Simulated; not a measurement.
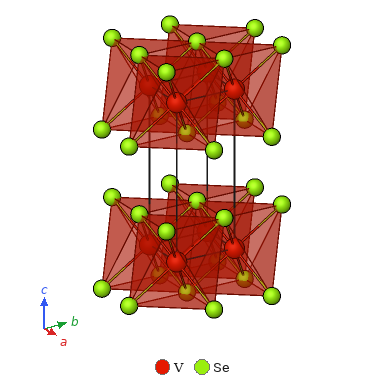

System: a slab cut from VSe₂ (slab content V₂Se₂), space group P-3m1 (No. 164). The picture shows the bulk cell.

Structure:
```
CELL_PARAMETERS angstrom
3.27516 0.00000 0.00000
-1.63758 2.83637 0.00000
0.00000 0.00000 6.14705
ATOMIC_POSITIONS crystal
V 0.00000 0.00000 0.00000
Se 0.33333 0.66667 0.25532
Se 0.66667 0.33333 0.74468
```

Method: spacing and rumpling of the atomic planes of a slab cut from the relaxed bulk cell along the Miller plane (conventional indices), bottom to top, after all atoms relax, plane waves with PAW datasets, Γ-centred k mesh. Level: PBEsol, no spin polarisation.

- space group in which the indices count: 164
- Miller index h: 0
- Miller index k: 0
- Miller index l: 1
- top plane: V
- bottom plane: V
- planes: 4
- surface cell: (1, 1)
- slab thickness as cut: 6.15 Å
- vacuum: 15 Å
- surface area: 9.29 Å²
- surface a: 3.275 Å
- surface b: 3.275 Å
- surface angle: 120 °
- slab atoms: 4
- wave cutoff: 420 eV
- k mesh: 12×12×1
- occupations: Gaussian
- smearing width: 0.1 eV
- boundary: dipole corrected

Describe the result: the spacing change of each pair of planes. The cases: 1–2; 2–3; 3–4.

2–3 gives −0.166 Å, 1–2 −0.152 Å and 3–4 −0.152 Å. The spacing to next, in Å, is 1.418 for 1–2, 2.842 for 2–3 and 1.418 for 3–4. The content of the two planes is V and Se for 1–2, Se and Se for 2–3 and Se and V for 3–4.

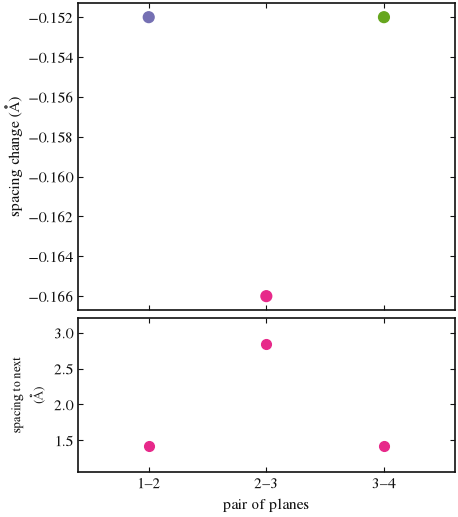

Caveats: no spin polarisation, a magnetic state may lie lower; the slab's middle relaxes too.

Wall-clock times: PBEsol single point (2 runs, 3 to 4 atoms), 8.3 to 27 s each; PBEsol relaxation (4 atoms), 55 s; PBEsol cell relaxation (3 atoms), 3.9 min. They ran on one thread of AMD EPYC 7R43 (Zen 3), where recorded. Launch command of the longest: `dft run input.yaml --threads 1 --pin off --max-ram 2560MiB --backend cpu --events-out ev --progress --plain --runs-dir out`. Each time covers all that its run computed. Some hosts were shared, so the times are rough. The program was a development build.
